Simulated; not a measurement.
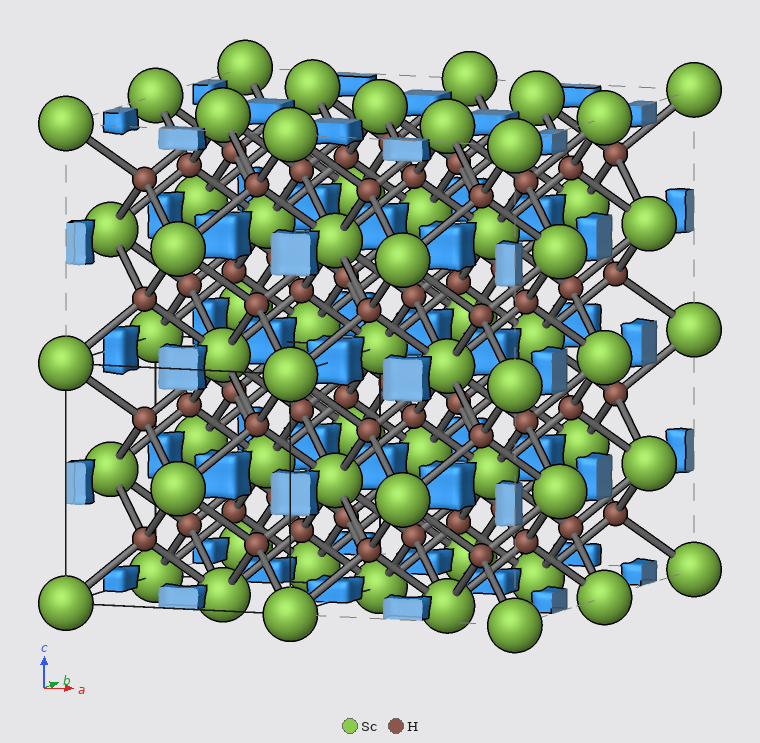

The blue surface encloses the points that the centre of a probe sphere of radius 0.20 Å can occupy in ScH2 (Fm-3m, No. 225), computed on a grid of about 0.13 Å (2×2×2 cells shown, view slightly off an axis; pale faces close the region where the box cuts it).

Atoms are hard spheres with covalent radii (Cordero): Sc 1.70 Å, H 0.31 Å.

Source of the atomic positions: the geometry relaxed (final pressure about 8 GPa) with the program, DFT LDA, scalar-relativistic, plane waves, PAW.

```cif
data_structure
_symmetry_space_group_name_H-M 'Fm-3m'
_symmetry_Int_Tables_number 225
_cell_length_a 4.5849
_cell_length_b 4.5849
_cell_length_c 4.5849
_cell_angle_alpha 90.000
_cell_angle_beta 90.000
_cell_angle_gamma 90.000
_cell_volume 96.38
loop_
_atom_site_label
_atom_site_type_symbol
_atom_site_symmetry_multiplicity
_atom_site_Wyckoff_symbol
_atom_site_fract_x
_atom_site_fract_y
_atom_site_fract_z
_atom_site_occupancy
Sc1 Sc 4 a 0.00000 0.00000 0.00000 1
H1 H 8 c 0.25000 0.75000 0.75000 1
```

Q: Do these regions connect?

A: They are isolated pockets that do not connect across cells.

Q: What share of the cell can the probe's centre reach?

A: About 2.6 % of the volume (2.5 Å³ of 96.4 Å³).

Q: Give the largest included and the largest free sphere.

A: The largest sphere that fits anywhere has a diameter of 1.18 Å; the largest that can travel through the crystal, about 0.2 Å.

Q: How does the connectivity change as the probe shrinks?

A: Below a radius of about 0.09 Å the space forms a three-dimensional network. These are grid estimates, good to about 0.05 Å.

Run time: the LDA elastic-constant run behind this (3 atoms in its input) took 2.2 min of wall time on one thread (processor not recorded). The program was a development build.
